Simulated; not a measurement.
ZnCdSe₂: several calculations on one system

**1. Relaxation**

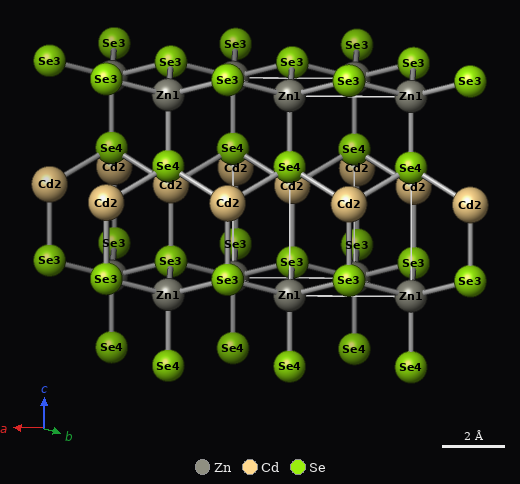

Crystalline ZnCdSe2 (set up in P3m1), before the relaxation. Style: ball-and-stick. Shown: the cell of the calculation, repeated 2 × 1 × 1 with one cell outlined, from a free direction.

Case: relaxed at 12 GPa.

Level of theory: DFT PBEsol, scalar-relativistic, plane waves, PAW.

Input file:
```yaml
crystal:
  lattice:
    - [3.9238045899, 0.0, 0.0]
    - [-1.961902295, 3.3981144543, 0.0]
    - [0.0, 0.0, 6.5460866834]
  atoms:
    - { symbol: Zn, position: [0.0, 0.0, 0.0021782127] }
    - { symbol: Cd, position: [0.6666666667, 0.3333333333, 0.4906348018] }
    - { symbol: Se, position: [0.6666666667, 0.3333333333, 0.1089173298] }
    - { symbol: Se, position: [0.0, 0.0, 0.6462696557] }
basis:
  ecutwfc: 420
kpoints:
  mp_grid: { grid: [12, 12, 6] }
hamiltonian:
  xc: pbesol
scf:
  occupations: { method: gaussian, width: 0.02 }
output:
  forces: true
  stress: true
  eigenvalues: true
relax:
  adjacent_minimum: "off"
  f_tol: 0.008
  max_steps: 50
  cell: { stress_tol: 0.08, p_target: 12.0 }
```

Command:
```bash
dft run input.yaml --threads 1 --pin off --max-ram 2560MiB --backend cpu --events-out ev --progress --plain --runs-dir out
```

**What does the optimiser find from here?**

Over 4 accepted moves (5 points after the start) the energy rises by 59.9 meV per cell of the calculation. With the target pressure of 12 GPa, the enthalpy E + pV changes by −8.5 meV per cell of the calculation. The largest force component goes from 0.16 to 0.0043 eV/Å. The pressure goes from 11.20 to 12.01 GPa. At 1 point the geometry stayed and the basis and grid were re-selected for the new cell (energy shift of 0.3 meV per cell of the calculation at most each time). The atom that moves furthest relative to the cell is Cd2 (0.030 Å along −c). By element the largest moves are Cd 0.030 Å, Se 0.026 Å, Zn 0.003 Å. The volume changes by −1.0 %, with a = b 3.924 → 3.888 Å (−0.9 %), c 6.546 → 6.596 Å (+0.8 %). Some distances before and after: Zn1–Se3 2.371 → 2.352 Å, Cd2–Se3 2.499 → 2.486 Å, Cd2–Se4 2.484 → 2.492 Å, Zn1–Se4 2.330 → 2.325 Å. The space group stays P3m1 (No. 156). Cost: 5.5 min on 1 thread of Arm Neoverse N1, with other jobs on the host, peak memory 0.55 GiB.

After the run, drawn alike:

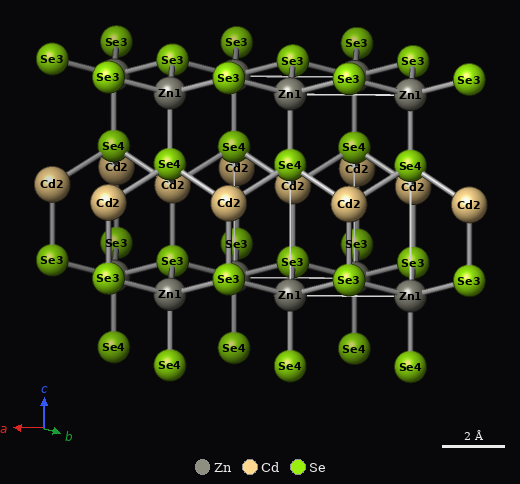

**2. Relaxation**

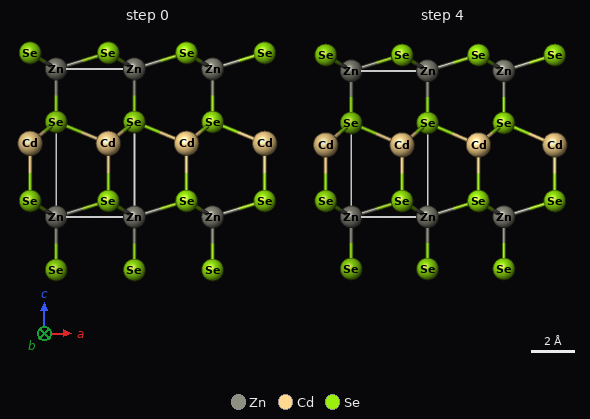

The structure of solid ZnCdSe$_{2}$ (set up in P3m1) before (left) and after (right) a relaxation, at one scale.

A ball-and-stick model of the cell of the calculation, repeated 2 × 1 × 1 with one cell outlined, seen along the b axis.

These are results of DFT PBEsol, scalar-relativistic, plane waves, PAW, not measurements. (plane-wave cutoff 420 eV; k-point mesh 12 × 12 × 6; occupations gaussian; smearing width 0.02 eV; no spin polarisation; cell and atoms relaxed; force threshold 0.005 eV/Å; at most 80 steps)

> What changed between the two?

Over 3 accepted moves (4 points after the start) the energy falls by 65.5 meV per cell of the calculation. Largest force component: 0.058 eV/Å at the start, 0.0035 eV/Å at the end. Pressure: −3.01 GPa at the start and −0.02 GPa at the end. The SCF was repeated once at an unchanged geometry on a basis and grid sized afresh for the cell, which shifted the energy by 1.4 meV per cell of the calculation at most. The atom that moves furthest relative to the cell is the Cd atom (0.025 Å along −c). By element the largest moves are Cd 0.025 Å, Se 0.013 Å, Zn 0.007 Å. The drawn cell changes as follows: a = b 4.225 → 4.125 Å (−2.4 %), c 6.925 → 6.830 Å (−1.4 %); the volume changes by −6.0 %. Some distances before and after: Cd–Se 2.691 → 2.624 Å, Se–Zn 2.552 → 2.493 Å, Cd–Se 2.638 → 2.594 Å, Se–Zn 2.479 → 2.439 Å. The space group stays P3m1 (No. 156). The run took 6.8 min on 1 thread of Arm Neoverse N1, with other jobs on the host, peak memory 0.6 GiB.

**3. A change**

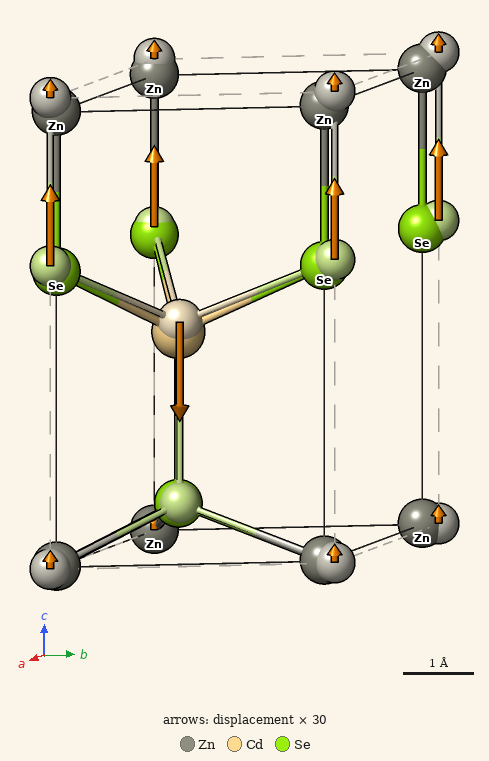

Solid ZnCdSe₂ (set up in P3m1), drawn pale, and a changed version of it, drawn solid. The orange arrows show how the atoms are displaced (without the part that the change of the cell carries along), magnified 30 times. Style: ball-and-stick. Shown: the cell of the calculation, slightly off an axis.

Level of theory: DFT PBEsol, scalar-relativistic, plane waves, PAW. (plane-wave cutoff 420 eV; k-point mesh 12 × 12 × 6; occupations gaussian; smearing width 0.02 eV; no spin polarisation)

**Describe the change and its computed effect.**

The crystal is put under a hydrostatic pressure of 12 GPa. Cell and atoms are relaxed at that pressure. It costs 116 meV per atom. The pressure goes from 0.0 to 12.0 GPa. Cell: a = b 4.125 → 3.888 Å (−5.7 %), c 6.830 → 6.596 Å (−3.4 %). Volume −14.2 %. The Cd atom moves most relative to the cell: 0.049 Å along −c. Largest moves by element: Cd 0.049 Å, Se 0.040 Å, Zn 0.009 Å. Among the bonded contacts that change: Se–Zn 2.493 → 2.352 Å, Cd–Se 2.624 → 2.486 Å, Se–Zn 2.439 → 2.325 Å, Cd–Se 2.594 → 2.492 Å. The space group stays P3m1 (No. 156).
